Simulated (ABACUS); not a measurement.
**A series of single points on CrCuO2**

System: CrCuO2 (R-3m, 4 atoms in the cell).
Method: Kohn-Sham DFT of a periodic cell, PBEsol, PseudoDojo NC SR 0.4.1 PBEsol standard, spin-polarised (ABACUS 3.10.1).

The 7 runs differ only in the geometry, by an even scaling of the cell at fixed fractional positions. The structure derives from an entry of the Crystallography Open Database.

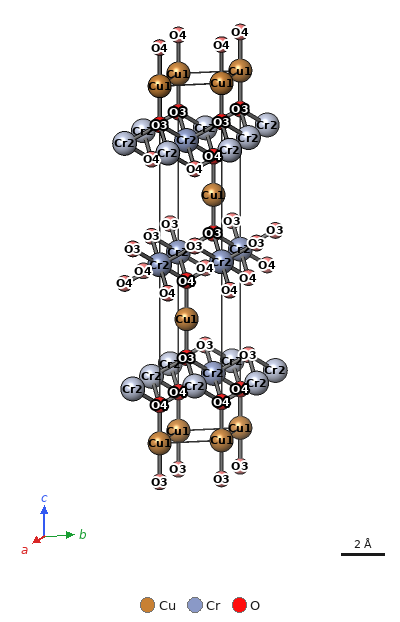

Figure 1. The structure of run 4 (ball-and-stick view of the cell 3 times as large as that of the calculation, set on its symmetry axes, seen slightly off an axis; neighbours outside the cell are drawn fainter; atoms are numbered from 1 in the order of the input). An atom can appear more than once, as a periodic image.

## Input of run 4
```
INPUT_PARAMETERS
suffix              CrCuO2
calculation         scf
basis_type          pw
pseudo_dir          ./
symmetry            1
dft_functional      pbesol
ecutwfc             95
pseudo_rcut         7
nspin               2
nbands              30
ks_solver           dav
smearing_method     fd
smearing_sigma      0.00367493
scf_thr             1e-08
scf_nmax            100
mixing_type         broyden
mixing_beta         0.4
cal_force           1
cal_stress          1
kpar                4
```

## File STRU of run 4
```
ATOMIC_SPECIES
Cu 63.5460 Cu.upf
Cr 51.9961 Cr.upf
O 15.9990 O.upf

LATTICE_CONSTANT
1.8897261246

LATTICE_VECTORS
1.4867000000 0.8583466452 5.7000000000
-1.4867000000 0.8583466452 5.7000000000
0.0000000000 -1.7166932904 5.7000000000

ATOMIC_POSITIONS
Direct

Cu
0.0
1
0.0000000000 0.0000000000 0.0000000000 1 1 1 mag 0.6

Cr
0.0
1
0.5000000000 0.5000000000 0.5000000000 1 1 1 mag 3

O
0.0
2
0.8920800000 0.8920800000 0.8920800000 1 1 1 mag 0
0.1079200000 0.1079200000 0.1079200000 1 1 1 mag 0
```

## File KPT of run 4
```
K_POINTS
0
Gamma
10 10 10 0 0 0
```

Command:
```bash
OMP_NUM_THREADS=1 mpirun -np 4 abacus > log
```

Run 3 differs from it as follows:
```diff
-1.4867000000 0.8583466452 5.7000000000
--1.4867000000 0.8583466452 5.7000000000
-0.0000000000 -1.7166932904 5.7000000000
+1.4767218470 0.8525857559 5.6617438138
+-1.4767218470 0.8525857559 5.6617438138
+0.0000000000 -1.7051715118 5.6617438138
```

## Results, with one run withheld

```csv
run,volume per atom (Å³),"free energy per atom, from the lowest run given (meV)",pressure (GPa),gap on the mesh (eV)
1,10.256,8.94,8.82,0.87
2,10.474,0.15,4.14,0.96
3,10.692,?,?,?
4,10.911,0.00,−3.75,0.97
5,11.129,7.42,−7.09,0.94
6,11.347,19.14,−10.06,0.92
7,11.565,34.68,−12.70,0.89
```

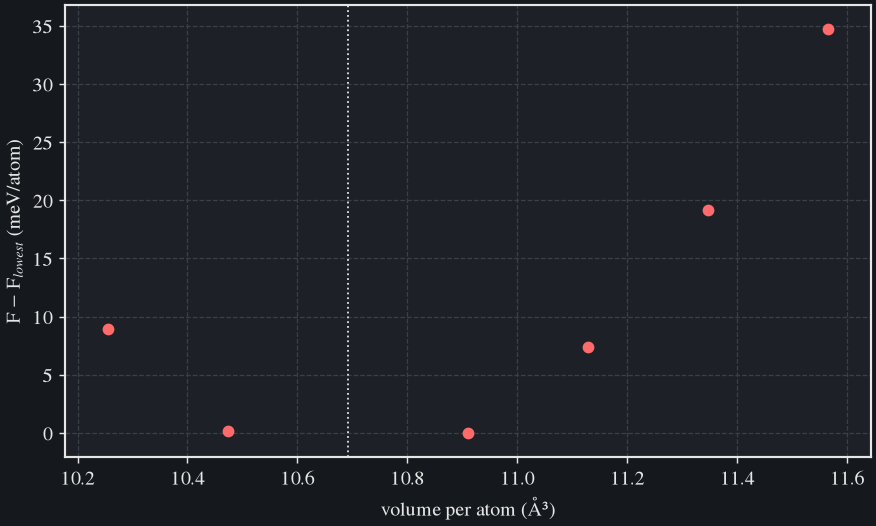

Figure 2. Free energy per atom of the runs given; the dotted line marks run 3.

Estimate the energy of run 3 from the others.

A cubic polynomial in V^(−2/3) (the Birch–Murnaghan form), fitted to the 6 runs given, misses them by under 0.01 meV per atom. With x = V^(−2/3) − 0.20303 Å⁻², it reads F = 0.48884 − 2056.5 x + 3.3826e+05 x² + 4.416e+05 x³ (meV per atom). At run 3 it gives −2.62 meV per atom, and the run itself gives −2.62. The slope of the fit gives a pressure −dF/dV of −0.01 GPa there, and the run prints −0.03 GPa. The fit has its minimum at 10.691 Å³ per atom, where V d²F/dV² gives 194 GPa. Cell shape and fractional positions are held, so this is the stiffness under even scaling; the relaxed bulk modulus wasn't computed. The gap on the mesh lies between 0.87 eV (run 1) and 1.00 eV (run 3); run 3 has 1.00 eV. These are gaps of this functional on this mesh, which can miss the band edges; they aren't the measured gap.

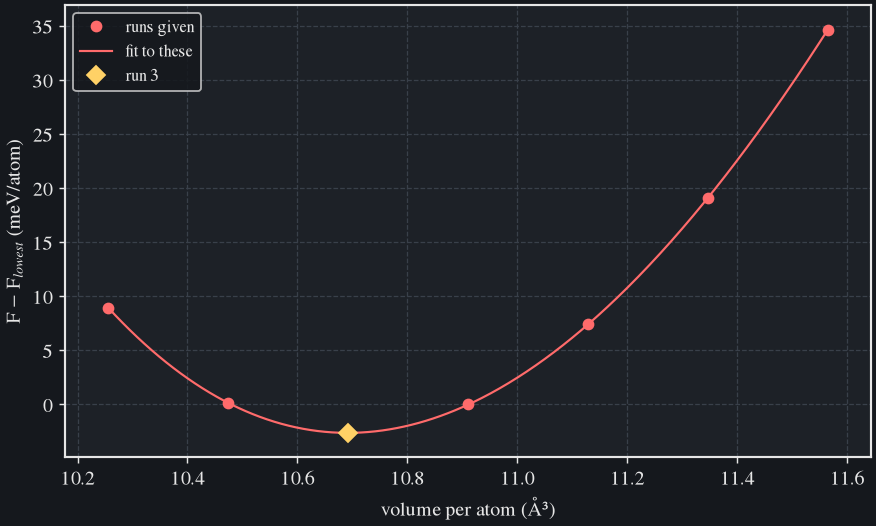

Figure 3. The fit and the withheld run.

## Some lines of the output (run 3)
```
[...]
 E_Fermi        0.9489076070         12.9105503304
 E_Fermi        0.9497914198         12.9225752202
 E_Fermi        0.9496289678         12.9203649478
 E_Fermi        0.9481795245         12.9006442600
 E_Fermi        0.9485800796         12.9060940913
 E_Fermi        0.9487765157         12.9087667424
 E_Fermi        0.9489358419         12.9109344860
 E_Fermi        0.9489094691         12.9105756662
 E_KS(sigma->0) -622.7628953532      -8473.1238797816
 E_Fermi        0.9489167102         12.9106741864
 final etot is -8473.1238806 eV
 EFERMI = 12.910674186 eV
 TOTAL-PRESSURE: -0.323680 KBAR
 !FINAL_ETOT_IS -8473.1238805768134625 eV
```

Notes: Semilocal DFT without U tends to delocalise the d electrons of such compounds and to underestimate the gap.

Timing: 7 timed runs behind this (PBEsol equation of state; inputs of 4 atoms) took 3.5 to 4.8 min of wall time each (median 3.9 min), on 4 MPI ranks of AMD EPYC 9R45 (Zen 5). The hosts were shared with other jobs, which can slow a run.
